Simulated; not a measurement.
System: SiNi₂, space group Pnma (No. 62).

The given structure:
```
Si Ni
1.0
     5.02206    0.00000    0.00000
     0.00000    3.72991    0.00000
     0.00000    0.00000    7.07655
Si Ni
4 8
Direct
  0.28678 0.75000 0.61471
  0.71322 0.25000 0.38529
  0.21322 0.25000 0.11471
  0.78678 0.75000 0.88529
  0.95940 0.75000 0.20384
  0.04060 0.25000 0.79616
  0.54060 0.25000 0.70384
  0.45940 0.75000 0.29616
  0.83058 0.75000 0.56030
  0.16942 0.25000 0.43970
  0.66942 0.25000 0.06030
  0.33058 0.75000 0.93970
```

Computed with an electronic-structure code: third-order Birch-Murnaghan fit to density functional energies at scaled volumes of the given relaxed cell, shape and atoms relaxed at each volume (as far as symmetry leaves them free); energies count from the fitted minimum; plane waves with PAW datasets, Γ-centred k mesh. Level: PBE, no spin polarisation.

```json
{"setting": "wave cutoff", "value": "420 eV"}
{"setting": "k mesh", "value": "8×10×6"}
{"setting": "occupations", "value": "Gaussian"}
{"setting": "smearing width", "value": "0.1 eV"}
```

Describe the result: the energy above the minimum and pressure against volume. The volume takes the values 10.384, 10.715, 11.046, 11.378, 11.709 Å³/atom.

A third-order Birch–Murnaghan fit gives V0 = 11.05 Å³/atom, B0 = 187 GPa and B′ = 5.0. The energy above the minimum is 26.3 meV/atom at volume 10.384 Å³/atom and 20.6 meV/atom at 11.709 Å³/atom; the lowest computed point is at volume 11.046 Å³/atom (0.0 meV/atom), and no other minimum shows. The pressure falls from 13.54 GPa at volume 10.384 Å³/atom to −9.32 GPa at 11.709 Å³/atom, and changes sign near 11.05 Å³/atom. The solid is metallic at every point.

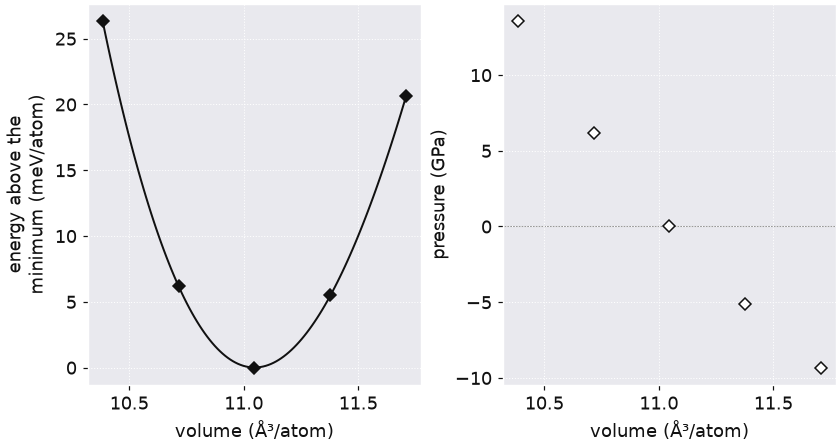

Limits of the calculation: no spin polarisation, a magnetic state may lie lower.

Wall times with 12 atoms in the input, where recorded: PBE fixed-volume relaxation (2 runs), 3.4 to 8.1 min each on 2 to 4 threads; PBE cell relaxation, 7.5 min on 2 threads. They ran on Intel Xeon at 2.5 GHz (Skylake/Cascade Lake) or Intel Xeon at 2.7 GHz. Launch command of the longest: `dft run input.yaml --threads 2 --pin off --max-ram 5120MiB --backend cpu --events-out ev --progress --plain --runs-dir out`. This isn't a like-for-like benchmark. The hosts were shared, and the program was a development build.
